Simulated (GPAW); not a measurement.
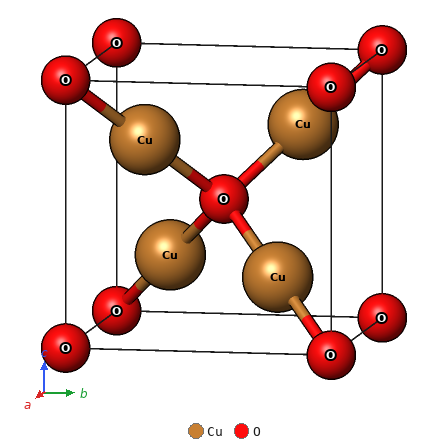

System: Cu₂O, space group Pn-3m (No. 224). The picture shows the conventional cell.

Structure:
```
CELL_PARAMETERS angstrom
4.26000 0.00000 0.00000
0.00000 4.26000 0.00000
0.00000 0.00000 4.26000
ATOMIC_POSITIONS crystal
Cu 0.75000 0.25000 0.75000
Cu 0.25000 0.25000 0.25000
Cu 0.25000 0.75000 0.75000
Cu 0.75000 0.75000 0.25000
O 0.50000 0.50000 0.50000
O 0.00000 0.00000 0.00000
```

Method: PAW DFT in plane waves, on a grid or in atomic orbitals, no spin polarisation; energies at scaled volumes of the given cell, shape and fractions fixed, counted from the fit's minimum, third-order Birch-Murnaghan fit (GPAW 26.7.0). Level: BP86 with D3.

- k mesh: 5×5×5
- occupations: Fermi–Dirac
- smearing width: 0.05 eV
- potentials: PAW data sets made by gpaw setup for the functional
- wave cutoff: 800 eV
- program settings: basis pw

The printed pressures vanish at a volume slightly off the minimum of the energy fit, as a finite basis (Pulay stress) and smearing make them.

What does the calculation give for the energy and pressure against volume? The volume takes the values 12.11, 12.37, 12.63, 12.88, 13.14, 13.40, 13.66 Å³/atom.

A third-order Birch–Murnaghan fit gives V0 = 12.95 Å³/atom, B0 = 113 GPa and B′ = 5.1. The energy is 22.11 meV/atom at volume 12.11 Å³/atom and 12.08 meV/atom at 13.66 Å³/atom; the lowest computed point is at volume 12.88 Å³/atom (0.13 meV/atom), and no other minimum shows. The pressure falls from 8.24 GPa at volume 12.11 Å³/atom to −5.92 GPa at 13.66 Å³/atom, and changes sign near 12.87 Å³/atom.

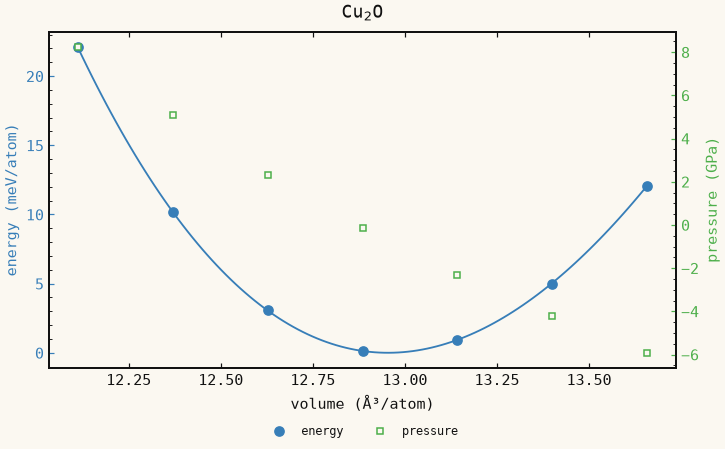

Cost: the BP86+D3 equation of state behind this (6 atoms in its input) needed 3.8 min of wall time on one thread of Intel Xeon Platinum 8375C (Ice Lake). The host was shared with other jobs.
